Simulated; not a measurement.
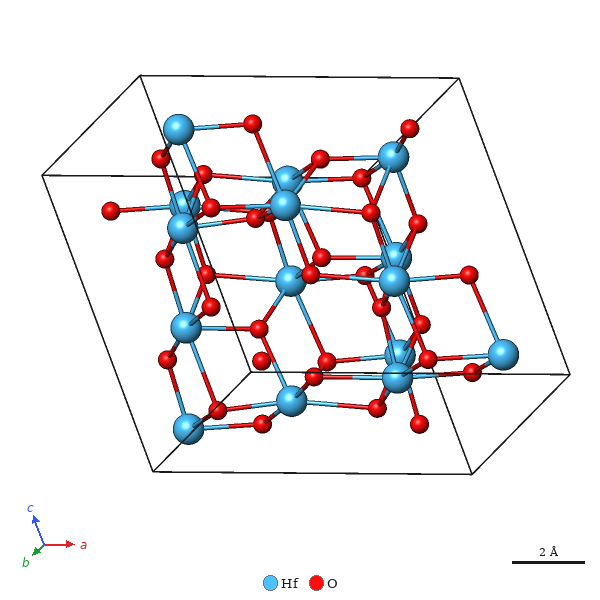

The crystal in a ball-and-stick representation, seen from a general direction. The supercell is drawn as a box. The host is HfO2, in a cell of 48 sites, and the cell is neutral.

### What imperfection does the supercell contain?

A hafnium vacancy. Around the empty site lie four O at about 2.2 Å.

Method used: DFT PBE, scalar-relativistic, plane waves, PAW. It ran with a cutoff energy of 420 eV, k-mesh 2×2×2, Gaussian smearing of 0.01 eV, collinear spins.

### Is a magnetic moment found?

Yes, a net moment of 4.0 μB per cell in this solution.

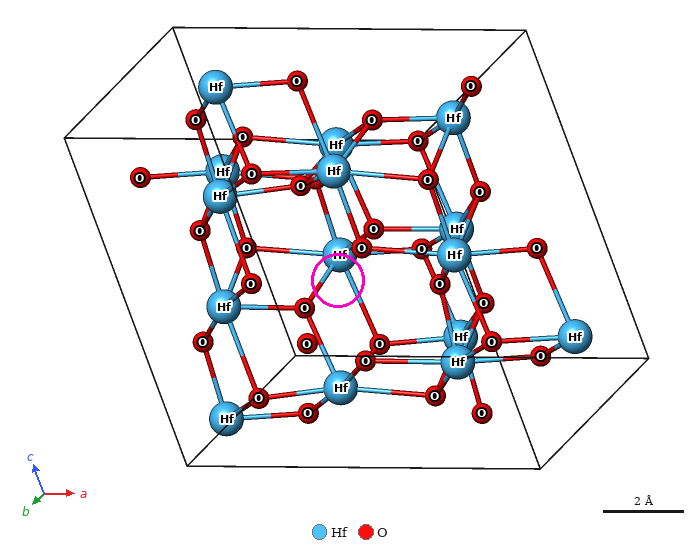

The same cell with a ring at the defect's site.

The atoms were relaxed in the host's cell with the program, DFT PBE, scalar-relativistic, plane waves, PAW.

Timing: the PBE relaxation behind this (47 atoms in its input) took 2.1 min on 4 threads of virtual AMD Turin (Zen 5), with a peak memory of 3.9 GiB. The machine was shared with other jobs. The program was a development build.
